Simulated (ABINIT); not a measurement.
# Si: G0W0 calculation (part 3 of 3)

Si (4 atoms in the cell); Kohn-Sham DFT of a periodic cell, LDA, PseudoDojo NC SR LDA v0.4 stringent, G0W0, no spin polarisation (ABINIT 10.8.3); cutoff 326.54 eV, 5×5×2 k-mesh, fixed occupations. The structure derives from a Materials Project entry.

Geometry of the input (Å; fractional positions):
```
3.8313  0.0000  0.0000
-1.9157  3.3180  0.0000
0.0000  0.0000  6.3326
Si 0.6667  0.3333  0.9370
Si 0.3333  0.6667  0.4370
Si 0.6667  0.3333  0.5630
Si 0.3333  0.6667  0.0630
```

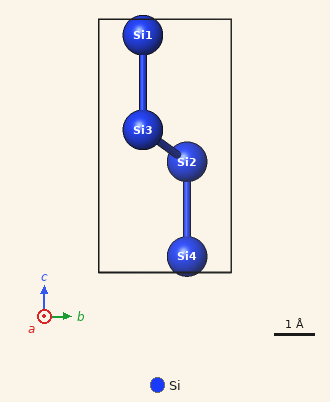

Fig. 1: The input geometry (ball-and-stick view of the cell of the calculation, along the a axis; atoms are numbered from 1 in the order of the input). An atom can appear more than once, as a periodic image.

**Output, continued**
```
 Exchange-correlation functional for the present dataset will be:
  LDA: Perdew-Wang 92 LSD fit to Ceperley-Alder data - ixc=7
  J.P.Perdew and Y.Wang, PRB 45, 13244 (1992)

 SCREENING: Calculation of the susceptibility and dielectric matrices

 Based on a program developped by R.W. Godby, V. Olevano, G. Onida, and L. Reining.
 Incorporated in ABINIT by V. Olevano, G.-M. Rignanese, and M. Torrent.

 Real(R)+Recip(G) space primitive vectors, cartesian coordinates (Bohr,Bohr^-1):
 R(1)=  7.2401407  0.0000000  0.0000000  G(1)=  0.1381189  0.0797430  0.0000000
 R(2)= -3.6200704  6.2701458  0.0000000  G(2)=  0.0000000  0.1594859  0.0000000
 R(3)=  0.0000000  0.0000000 11.9669212  G(3)=  0.0000000  0.0000000  0.0835637
 Unit cell volume ucvol=  5.4325918E+02 bohr^3
 Angles (23,13,12)=  9.00000000E+01  9.00000000E+01  1.20000000E+02 degrees
--------------------------------------------------------------------------------

 ==== K-mesh for the wavefunctions ====
 Number of points in the irreducible wedge :    10
 Reduced coordinates and weights :

     1)     0.00000000E+00  0.00000000E+00  0.00000000E+00       0.02000
     2)     2.00000000E-01  0.00000000E+00  0.00000000E+00       0.12000
     3)     4.00000000E-01  0.00000000E+00  0.00000000E+00       0.12000
     4)     2.00000000E-01  2.00000000E-01  0.00000000E+00       0.12000
     5)     4.00000000E-01  2.00000000E-01  0.00000000E+00       0.12000
     6)     0.00000000E+00  0.00000000E+00  5.00000000E-01       0.02000
     7)     2.00000000E-01  0.00000000E+00  5.00000000E-01       0.12000
     8)     4.00000000E-01  0.00000000E+00  5.00000000E-01       0.12000
     9)     2.00000000E-01  2.00000000E-01  5.00000000E-01       0.12000
    10)     4.00000000E-01  2.00000000E-01  5.00000000E-01       0.12000

 Together with 24 symmetry operations and time-reversal symmetry
 yields    50 points in the full Brillouin Zone.

 ==== Q-mesh for the screening function ====
 Number of points in the irreducible wedge :    10
 Reduced coordinates and weights :

     1)     0.00000000E+00  0.00000000E+00  0.00000000E+00       0.02000
     2)     2.00000000E-01  0.00000000E+00  0.00000000E+00       0.12000
     3)     4.00000000E-01  0.00000000E+00  0.00000000E+00       0.12000
     4)     2.00000000E-01  2.00000000E-01  0.00000000E+00       0.12000
     5)     4.00000000E-01  2.00000000E-01  0.00000000E+00       0.12000
     6)     0.00000000E+00  0.00000000E+00  5.00000000E-01       0.02000
     7)     2.00000000E-01  0.00000000E+00  5.00000000E-01       0.12000
     8)     4.00000000E-01  0.00000000E+00  5.00000000E-01       0.12000
     9)     2.00000000E-01  2.00000000E-01  5.00000000E-01       0.12000
    10)     4.00000000E-01  2.00000000E-01  5.00000000E-01       0.12000

 Together with 24 symmetry operations and time-reversal symmetry
 yields    50 points in the full Brillouin Zone.

 setmesh: FFT mesh size selected  =    18x   18x   32
          total number of points  =        10368

 vcoul_init : cutoff-mode = AUXILIARY_FUNCTION
 q-points for optical limit:   1
     1)      0.000010    0.000020    0.000030

 Number of electrons calculated from density =   16.0000; Expected =   16.0000
 average of density, n =  0.029452
 r_s =    2.0088
 omega_plasma =   16.5543 [eV]

 calculating chi0 at frequencies [eV] :
  1    0.000000E+00    0.000000E+00
  2    2.000000E+00    0.000000E+00
  3    4.000000E+00    0.000000E+00
  4    6.000000E+00    0.000000E+00
  5    8.000000E+00    0.000000E+00
  6    1.000000E+01    0.000000E+00
  7    1.200000E+01    0.000000E+00
  8    1.400000E+01    0.000000E+00
  9    1.600000E+01    0.000000E+00
 10    1.800000E+01    0.000000E+00
 11    2.000000E+01    0.000000E+00
 12    2.200000E+01    0.000000E+00
 13    2.400000E+01    0.000000E+00
 14    2.600000E+01    0.000000E+00
 15    2.800000E+01    0.000000E+00
 16    3.000000E+01    0.000000E+00
 17    0.000000E+00    4.089482E+00
 18    0.000000E+00    1.120968E+01
 19    0.000000E+00    2.360667E+01
 20    0.000000E+00    4.519109E+01

--------------------------------------------------------------------------------
  q-point number  1        q = ( 0.000000, 0.000000, 0.000000) [r.l.u.]
--------------------------------------------------------------------------------
 For q-point:  0.000010 0.000020 0.000030
  dielectric constant =  15.6017
  dielectric constant without local fields =  17.3558

  Average fulfillment of the sum rule on Im[epsilon] for q-point    1 :     83.16  [%]
--------------------------------------------------------------------------------
  q-point number  2        q = ( 0.200000, 0.000000, 0.000000) [r.l.u.]
--------------------------------------------------------------------------------
  Average fulfillment of the sum rule on Im[epsilon] for q-point    2 :     88.09  [%]

--------------------------------------------------------------------------------
  q-point number  3        q = ( 0.400000, 0.000000, 0.000000) [r.l.u.]
--------------------------------------------------------------------------------
  Average fulfillment of the sum rule on Im[epsilon] for q-point    3 :     85.24  [%]

--------------------------------------------------------------------------------
  q-point number  4        q = ( 0.200000, 0.200000, 0.000000) [r.l.u.]
--------------------------------------------------------------------------------
  Average fulfillment of the sum rule on Im[epsilon] for q-point    4 :     85.73  [%]

--------------------------------------------------------------------------------
  q-point number  5        q = ( 0.400000, 0.200000, 0.000000) [r.l.u.]
--------------------------------------------------------------------------------
  Average fulfillment of the sum rule on Im[epsilon] for q-point    5 :     84.80  [%]

--------------------------------------------------------------------------------
  q-point number  6        q = ( 0.000000, 0.000000, 0.500000) [r.l.u.]
--------------------------------------------------------------------------------
  Average fulfillment of the sum rule on Im[epsilon] for q-point    6 :     87.98  [%]

--------------------------------------------------------------------------------
  q-point number  7        q = ( 0.200000, 0.000000, 0.500000) [r.l.u.]
--------------------------------------------------------------------------------
  Average fulfillment of the sum rule on Im[epsilon] for q-point    7 :     86.82  [%]

--------------------------------------------------------------------------------
  q-point number  8        q = ( 0.400000, 0.000000, 0.500000) [r.l.u.]
--------------------------------------------------------------------------------
  Average fulfillment of the sum rule on Im[epsilon] for q-point    8 :     85.11  [%]

--------------------------------------------------------------------------------
  q-point number  9        q = ( 0.200000, 0.200000, 0.500000) [r.l.u.]
--------------------------------------------------------------------------------
  Average fulfillment of the sum rule on Im[epsilon] for q-point    9 :     85.48  [%]

--------------------------------------------------------------------------------
  q-point number 10        q = ( 0.400000, 0.200000, 0.500000) [r.l.u.]
--------------------------------------------------------------------------------
  Average fulfillment of the sum rule on Im[epsilon] for q-point   10 :     84.75  [%]

================================================================================
== DATASET  4 ==================================================================

--- !DatasetInfo
iteration_state: {dtset: 4, }
dimensions: {natom: 4, nkpt: 10, mband: 114, nsppol: 1, nspinor: 1, nspden: 1, mpw: 1099, }
cutoff_energies: {ecut:  12.0, pawecutdg:  -1.0, }
electrons: {nelect:   1.60000000E+01, charge:   0.00000000E+00, occopt:   1.00000000E+00, tsmear:   1.00000000E-02, }
meta: {optdriver: 4, gwcalctyp: 2, }
...

 mkfilename : getwfk/=0, take file _WFK from output of DATASET   2.

 mkfilename : getscr/=0, take file _SCR from output of DATASET   3.

 Exchange-correlation functional for the present dataset will be:
  LDA: Perdew-Wang 92 LSD fit to Ceperley-Alder data - ixc=7
  J.P.Perdew and Y.Wang, PRB 45, 13244 (1992)

 SIGMA: Calculation of the GW corrections

 Based on a program developped by R.W. Godby, V. Olevano, G. Onida, and L. Reining.
 Incorporated in ABINIT by V. Olevano, G.-M. Rignanese, and M. Torrent.

 Real(R)+Recip(G) space primitive vectors, cartesian coordinates (Bohr,Bohr^-1):
 R(1)=  7.2401407  0.0000000  0.0000000  G(1)=  0.1381189  0.0797430  0.0000000
 R(2)= -3.6200704  6.2701458  0.0000000  G(2)=  0.0000000  0.1594859  0.0000000
 R(3)=  0.0000000  0.0000000 11.9669212  G(3)=  0.0000000  0.0000000  0.0835637
 Unit cell volume ucvol=  5.4325918E+02 bohr^3
 Angles (23,13,12)=  9.00000000E+01  9.00000000E+01  1.20000000E+02 degrees
--------------------------------------------------------------------------------

 ==== K-mesh for the wavefunctions ====
 Number of points in the irreducible wedge :    10
 Reduced coordinates and weights :

     1)     0.00000000E+00  0.00000000E+00  0.00000000E+00       0.02000
     2)     2.00000000E-01  0.00000000E+00  0.00000000E+00       0.12000
     3)     4.00000000E-01  0.00000000E+00  0.00000000E+00       0.12000
     4)     2.00000000E-01  2.00000000E-01  0.00000000E+00       0.12000
     5)     4.00000000E-01  2.00000000E-01  0.00000000E+00       0.12000
     6)     0.00000000E+00  0.00000000E+00  5.00000000E-01       0.02000
     7)     2.00000000E-01  0.00000000E+00  5.00000000E-01       0.12000
     8)     4.00000000E-01  0.00000000E+00  5.00000000E-01       0.12000
     9)     2.00000000E-01  2.00000000E-01  5.00000000E-01       0.12000
    10)     4.00000000E-01  2.00000000E-01  5.00000000E-01       0.12000

 Together with 24 symmetry operations and time-reversal symmetry
 yields    50 points in the full Brillouin Zone.

 ==== Q-mesh for screening function ====
 Number of points in the irreducible wedge :    10
 Reduced coordinates and weights :

     1)     0.00000000E+00  0.00000000E+00  0.00000000E+00       0.02000
     2)     2.00000000E-01  0.00000000E+00  0.00000000E+00       0.12000
     3)     4.00000000E-01  0.00000000E+00  0.00000000E+00       0.12000
     4)     2.00000000E-01  2.00000000E-01  0.00000000E+00       0.12000
     5)     4.00000000E-01  2.00000000E-01  0.00000000E+00       0.12000
     6)     0.00000000E+00  0.00000000E+00  5.00000000E-01       0.02000
     7)     2.00000000E-01  0.00000000E+00  5.00000000E-01       0.12000
     8)     4.00000000E-01  0.00000000E+00  5.00000000E-01       0.12000
     9)     2.00000000E-01  2.00000000E-01  5.00000000E-01       0.12000
    10)     4.00000000E-01  2.00000000E-01  5.00000000E-01       0.12000

 Together with 24 symmetry operations and time-reversal symmetry
 yields    50 points in the full Brillouin Zone.

 vcoul_init : cutoff-mode = AUXILIARY_FUNCTION
 q-points for optical limit:   1
     1)      0.000010    0.000020    0.000030
 setmesh: FFT mesh size selected  =    20x   20x   40
          total number of points  =        16000

 Number of electrons calculated from density =   16.0000; Expected =   16.0000
 average of density, n =  0.029452
 r_s =    2.0088
 omega_plasma =   16.5543 [eV]

 === KS Band Gaps ===
  >>>> For spin  1
   Minimum direct gap =   0.9158 [eV], located at k-point      :   0.0000  0.0000  0.0000
   Fundamental gap    =   0.4427 [eV], Top of valence bands at :   0.0000  0.0000  0.0000
                                       Bottom of conduction at :   0.4000  0.0000  0.0000
 SIGMA fundamental parameters:
 CONTOUR DEFORMATION
 number of plane-waves for SigmaX                 1099
 number of plane-waves for SigmaC and W            373
 number of plane-waves for wavefunctions          1099
 number of bands                                   114
 number of independent spin polarizations            1
 number of spinorial components                      1
 number of k-points in IBZ                          10
 number of q-points in IBZ                          10
 number of symmetry operations                      24
 number of k-points in BZ                           50
 number of q-points in BZ                           50
 number of frequencies for dSigma/dE                 9
 frequency step for dSigma/dE [eV]                0.25
 number of omega for Sigma on real axis              0
 max omega for Sigma on real axis  [eV]           0.00
 zcut for avoiding poles [eV]                     0.10

 EPSILON^-1 parameters (SCR file):
 dimension of the eps^-1 matrix on file            373
 dimension of the eps^-1 matrix used               373
 number of plane-waves for wavefunctions          1099
 number of bands                                   114
 number of q-points in IBZ                          10
 number of frequencies                              20
 number of real frequencies                         16
 number of imag frequencies                          4

 matrix elements of self-energy operator (all in [eV])

 Perturbative Calculation

--- !SelfEnergy_ee
iteration_state: {dtset: 4, }
kpoint     : [   0.000,    0.000,    0.000, ]
spin       : 1
KS_gap     :    0.916
QP_gap     :    1.582
Delta_QP_KS:    0.667
data: !SigmaeeData |
     Band     E0 <VxcDFT>   SigX SigC(E0)      Z dSigC/dE  Sig(E)    E-E0       E
        7   4.911 -11.343 -12.906   0.929   0.758  -0.319 -11.824  -0.480   4.430
        7   0.000   0.000   0.000   0.000   0.000   0.000   0.000   0.000   0.000
        8   4.911 -11.343 -12.906   0.929   0.758  -0.319 -11.824  -0.480   4.430
        8   0.000   0.000   0.000   0.000   0.000   0.000   0.000   0.000   0.000
        9   5.827 -10.106  -6.075  -3.788   0.766  -0.306  -9.920   0.186   6.013
        9   0.000   0.000   0.000   0.000   0.000   0.000   0.000   0.000   0.000
...

--- !SelfEnergy_ee
iteration_state: {dtset: 4, }
kpoint     : [   0.400,    0.000,    0.000, ]
spin       : 1
KS_gap     :    1.783
QP_gap     :    2.448
Delta_QP_KS:    0.666
data: !SigmaeeData |
     Band     E0 <VxcDFT>   SigX SigC(E0)      Z dSigC/dE  Sig(E)    E-E0       E
        8   3.571 -11.000 -13.097   1.430   0.748  -0.337 -11.499  -0.500   3.071
        8   0.000   0.000   0.000   0.000   0.000   0.000   0.000   0.000   0.000
        9   5.354  -9.222  -5.385  -3.623   0.774  -0.291  -9.056   0.166   5.519
        9   0.000   0.000   0.000  -0.000   0.000   0.000  -0.000  -0.000  -0.000
...

== END DATASET(S) ==============================================================
================================================================================

 -outvars: echo values of variables after computation  --------
            acell      7.2401407018E+00  7.2401407019E+00  1.1966921239E+01 Bohr
           etotal1    -1.7046212609E+01
           etotal3     0.0000000000E+00
           etotal4     0.0000000000E+00
            fcart1    -7.4381019211E-29 -4.2943901464E-29  1.2451194735E-03
                       7.4381019211E-29  4.2943901464E-29  1.2451194735E-03
                       7.4381019211E-29  4.2943901464E-29 -1.2451194735E-03
                      -7.4381019211E-29 -4.2943901464E-29 -1.2451194735E-03
            fcart3     0.0000000000E+00  0.0000000000E+00  0.0000000000E+00
                       0.0000000000E+00  0.0000000000E+00  0.0000000000E+00
                       0.0000000000E+00  0.0000000000E+00  0.0000000000E+00
                       0.0000000000E+00  0.0000000000E+00  0.0000000000E+00
            fcart4     0.0000000000E+00  0.0000000000E+00  0.0000000000E+00
                       0.0000000000E+00  0.0000000000E+00  0.0000000000E+00
                       0.0000000000E+00  0.0000000000E+00  0.0000000000E+00
                       0.0000000000E+00  0.0000000000E+00  0.0000000000E+00
            rprim      1.0000000000E+00  0.0000000000E+00  0.0000000000E+00
                      -5.0000000000E-01  8.6602540380E-01  0.0000000000E+00
                       0.0000000000E+00  0.0000000000E+00  1.0000000000E+00
           strten1     7.3481599390E-05  7.3481599256E-05  8.8991350816E-05
                       0.0000000000E+00  0.0000000000E+00  2.2903304397E-14
           strten3     0.0000000000E+00  0.0000000000E+00  0.0000000000E+00
                       0.0000000000E+00  0.0000000000E+00  0.0000000000E+00
           strten4     0.0000000000E+00  0.0000000000E+00  0.0000000000E+00
                       0.0000000000E+00  0.0000000000E+00  0.0000000000E+00
           xangst      1.9156587302E+00  1.1060060836E+00  5.9336066543E+00
                      -3.3332682859E-11  2.2120121673E+00  2.7672956542E+00
                       1.9156587302E+00  1.1060060836E+00  3.5653263460E+00
                      -3.3332682859E-11  2.2120121673E+00  3.9901534592E-01
             xred      6.6666666667E-01  3.3333333333E-01  9.3699050000E-01
                       3.3333333333E-01  6.6666666667E-01  4.3699050000E-01
                       6.6666666667E-01  3.3333333333E-01  5.6300950000E-01
                       3.3333333333E-01  6.6666666667E-01  6.3009500000E-02
 Calculation completed.
```

Run time: the ABINIT run behind this (4 atoms in its input) took 18 min on one thread of Intel Xeon Platinum 8488C (Sapphire Rapids). The command was `abinit run.abi > log 2>&1`. The host was shared with other jobs, which can slow a run.
